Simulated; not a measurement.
A structure file:

```
O
1.0
     3.28987    0.00000    0.00000
     0.00000    3.50438    0.00000
     0.00000    0.00000    8.05883
O
8
Direct
  0.00000 0.00000 0.07524
  0.50000 0.00000 0.42476
  0.00000 0.50000 0.57524
  0.50000 0.50000 0.92476
  0.50000 0.00000 0.57524
  0.00000 0.00000 0.92476
  0.50000 0.50000 0.07524
  0.00000 0.50000 0.42476
```

Question: Interpret the file: composition, symmetry and coordination.

Answer: The element is oxygen. The atoms follow space group Fmmm (No. 69); the Bravais lattice is face-centred orthorhombic. The cell holds eight atoms. Around each O lies one O at 1.21 Å. The bonds build separate O2 groups.

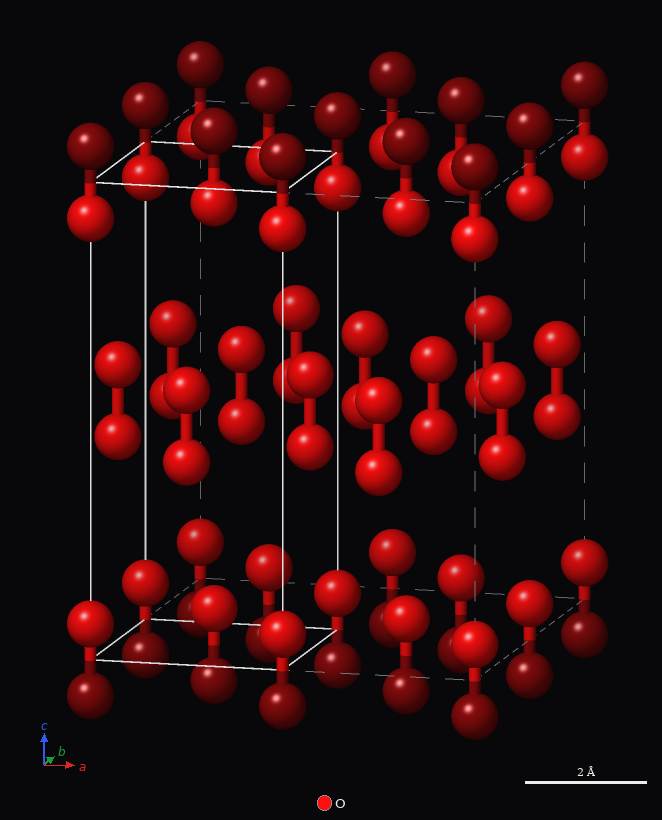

Structure drawing (ball-and-stick), viewed slightly off an axis. A block of 2×2×1 cells is shown, with one conventional unit cell in solid outline. Atoms just outside the outline that bond to atoms inside are added, in fainter colours.

The structure comes from a structure as deposited in the Crystallography Open Database. The geometry comes from a coarse first relaxation with DFT PBE+D3(BJ), scalar-relativistic, plane waves, PAW.

A run of the PBE+D3(BJ) cell relaxation behind this (2 atoms in its input) took 7.5 s of wall time on 2 threads of Intel Xeon 6975P-C (Granite Rapids). The command was `dft run input.yaml --threads 2 --pin off --max-ram 5120MiB --backend cpu --events-out ev --progress --plain --runs-dir out`. The host was shared, and the program was a development build.
